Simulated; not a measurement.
## Electronic structure of WS$_{2}$ in real space

The calculation's input:

```
crystal:
  lattice:
    - [3.1598870963, 0.0, 0.0]
    - [0.0, 5.473084997, 0.0]
    - [0.0, 0.0, 16.939849142]
  atoms:
    - { symbol: W, position: [-0.0246844263, 0.3333333333, 0.0] }
    - { symbol: W, position: [0.5246844263, 0.8333333333, 0.0] }
    - { symbol: S, position: [0.4770860364, 0.1666666667, 0.9069649216] }
    - { symbol: S, position: [0.0229139636, 0.6666666667, 0.9069649216] }
    - { symbol: S, position: [0.4770860364, 0.1666666667, 0.0930350784] }
    - { symbol: S, position: [0.0229139636, 0.6666666667, 0.0930350784] }
basis:
  ecutwfc: 420
kpoints:
  mp_grid: { grid: [8, 6, 2] }
hamiltonian:
  xc: pbe
  pseudopotentials: { kind: paw, paw: { folder: soft_1 } }
  dispersion: d3bj
scf:
  occupations: { method: gaussian, width: 0.05 }
output:
  forces: true
  stress: true
  eigenvalues: true
  write_density: true
  write_potential: true
  elf: true
  volumetric_format: npy
```

Run with:

```sh
dft run input.yaml --threads 2 --pin off --max-ram 4096MiB --backend cpu --events-out ev --progress --plain --runs-dir out
```

Below, planes, directions and counts refer to the conventional cell (a = 16.94 Å, b = 3.16 Å, c = 5.47 Å, α = 90.00°, β = 90.00°, γ = 90.00°).

Space group Pmc2₁; a point of a scan over the structure, not its minimum; a cell that goes back to a database of computed crystals (as listed there, or changed since), not necessarily the ambient phase; not relaxed (largest force 0.9 eV/Å); PAW files of the earlier set (soft_1).

Computed with an electronic-structure code, DFT PBE+D3(BJ), scalar-relativistic, plane waves, PAW.

In a PAW calculation such maps are meaningful between the atoms, not at the nuclei.

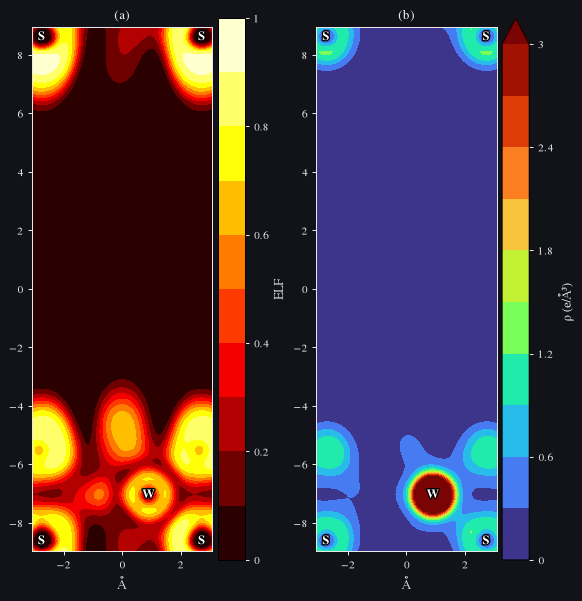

Figure 1. (a) ELF; (b) valence charge density (pseudo) on the (110) plane of the conventional cell.

**What does the map show?**

Atoms in the plane: W and S. Atoms just off the plane (S, 0.6 Å away) can leave unmarked features too. W–S (2.42 Å): ρ is about 0.62 e/Å³ halfway; the ELF peaks at about 0.85 in the valence shell of S, 0.8 Å from its nucleus, and is about 0.50 at the midpoint. The density dies away to nearly zero in the voids. The features right at W lie inside the PAW spheres, where the map follows smoothed inner orbitals and isn't to be read closely.

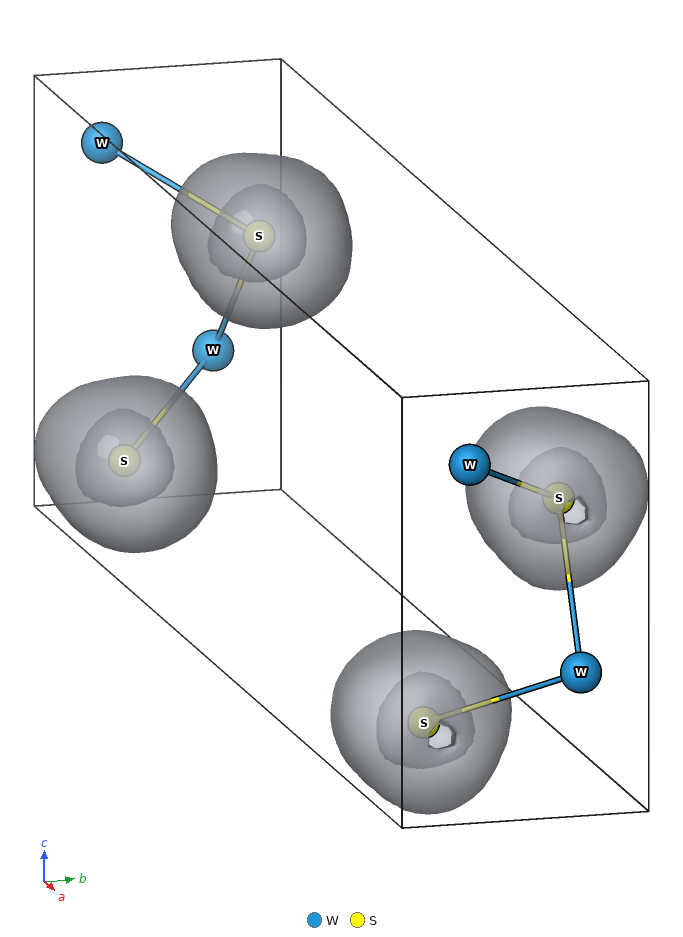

Figure 2. Isosurface of the ELF at 0.7 (grey), seen slightly off an axis. Core shells and regions of very low density are left out. Sticks mark near contacts.

**Where are the electrons localised?**

The ELF exceeds this value in four regions wrapped around S (the valence shell of each), counted in one cell of 6 atoms. Regions shared between cells count once. Along the contacts the grid gives the following. W–S (2.41 Å): the ELF peaks at about 0.85 in the valence shell of S, 0.8 Å from its nucleus, and is about 0.50 at the midpoint.

**Does the calculation make it a metal, or give it a gap?**

It is gapped, with a Kohn–Sham gap of 2.0 eV on the k-point mesh (the band edges may lie off the mesh, which would make the gap smaller).

Time and hardware: the PBE+D3(BJ) single point behind this (6 atoms in its input) took 36 s of wall time on 2 threads of Arm Neoverse N1, with a peak memory of 0.61 GiB. The host was shared with other jobs. The program was a development build.
